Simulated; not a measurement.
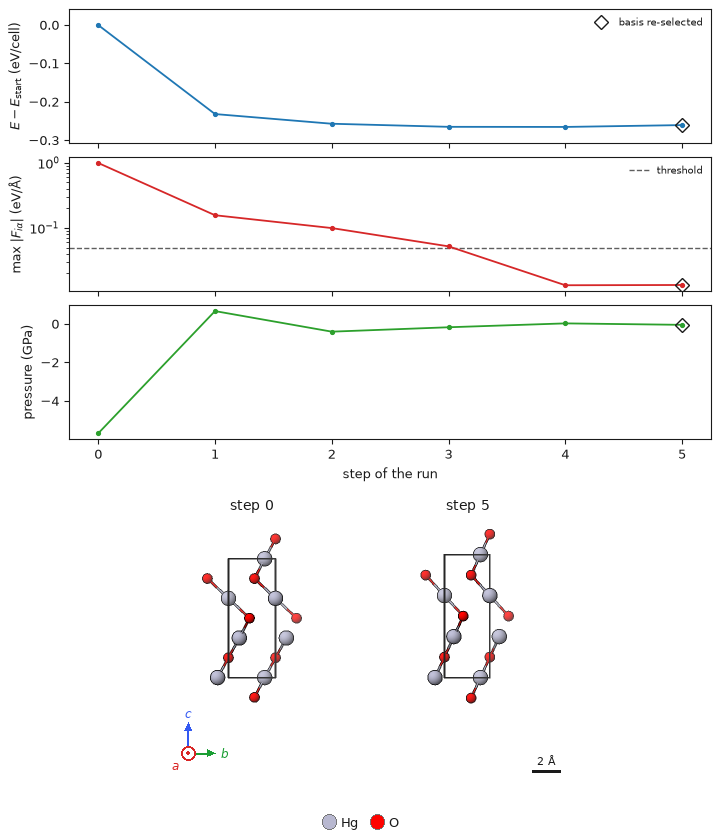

First and last geometry of a relaxation of solid HgO (a generated structure, set up in P3_221) (coarse preliminary run), with the history of the run. A ball-and-stick model of the cell of the calculation, seen along the a axis.

Case: S → O on all its sites, cell and atoms relaxed.

These are results of DFT PBE, scalar-relativistic, plane waves, PAW, not measurements. Set-up: plane-wave cutoff 420 eV; k-point mesh 6 × 6 × 4; occupations gaussian; smearing width 0.1 eV; no spin polarisation; cell and atoms relaxed; force threshold 0.05 eV/Å; at most 60 steps.

> Read the history and describe the run.

It converged. The largest moves relative to the cell, 0.13 Å, are those of O atoms. Largest moves by element: O 0.13 Å, Hg 0.09 Å. The drawn cell changes as follows: a = b 3.974 → 3.831 Å (−3.6 %), c 8.684 → 8.986 Å (+3.5 %); the volume changes by −3.8 %. Some distances before and after: Hg–O 2.111 → 2.030 Å. Among the angles between lasting bonds that change: Hg–O–Hg 102.8° → 108.6°. The space group stays P3_221 (No. 154). After 4 accepted moves (5 points after the start) the energy has fallen by 0.260 eV per cell of the calculation. Largest force component: 1 eV/Å at the start, 0.013 eV/Å at the end. The pressure goes from −5.68 to −0.05 GPa. The SCF was repeated once at an unchanged geometry on a basis and grid sized afresh for the cell, which shifted the energy by 4.8 meV per cell of the calculation at most.

Cost: the PBE cell relaxation behind this (6 atoms in its input) took 55 s of wall time on one thread of Intel Xeon Platinum 8259CL (Skylake/Cascade Lake), with a peak memory of 0.46 GiB. Launch command: `dft run input.yaml --threads 1 --pin off --max-ram 2560MiB --backend cpu --events-out ev --progress --plain --runs-dir out`. The host was shared, so the time is rough. The program was a development build.
